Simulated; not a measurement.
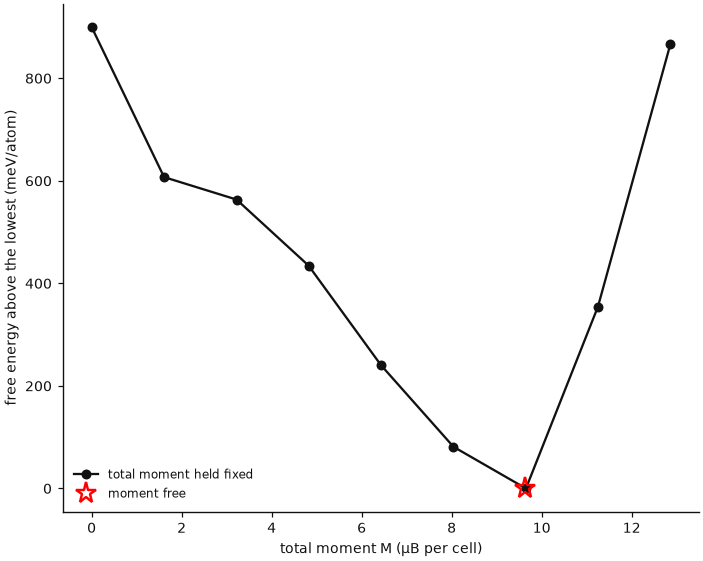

Fixed-spin-moment scan.
System: KMnSb (P4/nmm, 6 atoms in the cell).
Method: DFT, r2SCAN, PAW, plane waves, scalar-relativistic; cutoff 500 eV, 6×6×4 k-mesh, Fermi–Dirac smearing of 0.1 eV, collinear spins.

Question: What does the curve say about the magnetic state?

Answer: Among the held moments the energy is lowest at M = 9.6 μB. The best free run ends at M = 9.6 μB, at or below every held value. Antiparallel orders weren't tried, and these are the states found from these starts; lower ones may exist.

Question: How far does the point at M = 0 lie above the minimum?

Answer: About 900 meV/atom. That run is non-magnetic, so this is the energy of forming the moments, not the difference to an antiparallel order, which the scan doesn't reach.

Run times: 11 timed runs behind this (inputs of 6 atoms) took 20 to 95 s of wall time each (median 54 s), on 2 threads (processor not recorded). The program was a development build.
